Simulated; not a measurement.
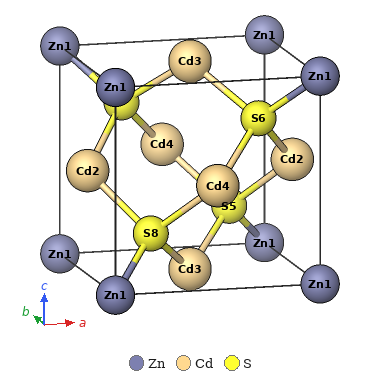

The system is ZnCd3S4 (P-43m, No. 215; 8 atoms in the cell); the picture shows the reference structure. The energy is mapped over two homogeneous strains (x, y and z along the cube axes). The first coordinate is: equal engineering shear yz, xz and xy; the second: equal normal strain along x, y and z. Nothing is relaxed (fractional coordinates fixed). The scan uses a 7 × 7 grid. Points are written as (first, second). All energies are given in meV/atom relative to the lowest grid point. Computed with an electronic-structure code, DFT PBE, scalar-relativistic, plane waves, PAW. Settings: cutoff 520 eV, k-mesh 6×6×6, gaussian smearing 0.05 eV, no spin polarisation.

Its coordinates:

```
CELL_PARAMETERS angstrom
5.80295 0.00000 0.00000
0.00000 5.80295 0.00000
0.00000 0.00000 5.80295
ATOMIC_POSITIONS crystal
Zn 0.00000 0.00000 0.00000
Cd 0.00000 0.50000 0.50000
Cd 0.50000 0.50000 0.00000
Cd 0.50000 0.00000 0.50000
S 0.76312 0.76312 0.23688
S 0.76312 0.23688 0.76312
S 0.23688 0.76312 0.76312
S 0.23688 0.23688 0.23688
```

The input of one point:

```yaml
crystal:
  lattice:
    - [5.8029465125, 0.0, 0.0]
    - [0.0, 5.8029465125, 0.0]
    - [0.0, 0.0, 5.8029465125]
  atoms:
    - { symbol: Zn, position: [0.0, 0.0, 0.0] }
    - { symbol: Cd, position: [0.0, 0.5, 0.5] }
    - { symbol: Cd, position: [0.5, 0.5, 0.0] }
    - { symbol: Cd, position: [0.5, 0.0, 0.5] }
    - { symbol: S, position: [0.7631196626, 0.7631196626, 0.2368803374] }
    - { symbol: S, position: [0.7631196626, 0.2368803374, 0.7631196626] }
    - { symbol: S, position: [0.2368803374, 0.7631196626, 0.7631196626] }
    - { symbol: S, position: [0.2368803374, 0.2368803374, 0.2368803374] }
basis:
  ecutwfc: 520.0
kpoints:
  mp_grid: { grid: [6, 6, 6] }
hamiltonian:
  xc: pbe
scf:
  occupations: { method: gaussian, width: 0.05 }
output:
  forces: true
  stress: true
  eigenvalues: true
```

Range: equal engineering shear yz, xz and xy from −4.00 to 4.00 %; equal normal strain along x, y and z from −3 to 3 %.

What will the energy surface look like?

The lowest grid point is at (0.00 %, 0 %). It is the only kind of minimum in the scanned range. The highest grid point, (−4.00 %, −3 %), lies 67.2 meV/atom above the lowest. Round the minimum the two coordinates are nearly uncoupled. The gap on the k-mesh is 1.2 eV at the lowest point and runs from 0.9 to 1.4 eV over the map.

```tsv
second ↓, first →	−4.00	−2.67	−1.33	0.00	1.33	2.67	4.00
3	44.8	37.3	33.0	31.6	32.9	36.6	42.6
2	29.6	21.0	16.1	14.5	16.0	20.3	27.2
1	20.9	11.2	5.5	3.7	5.4	10.4	18.3
0	19.5	8.4	2.0	0.0	1.9	7.6	16.5
−1	26.1	13.6	6.4	4.1	6.3	12.6	22.8
−2	41.7	27.6	19.5	16.9	19.3	26.5	38.1
−3	67.2	51.4	42.3	39.4	42.1	50.2	63.2
```

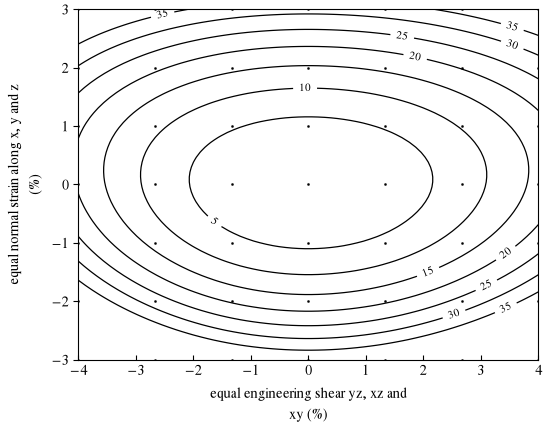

The picture shows contour lines labelled in meV/atom (none above 35), dots at the grid points. Between grid points the surface is interpolated.

Time for the 49 points that were run: 30 min on 2 threads of Arm Neoverse N1, with other jobs on the host.
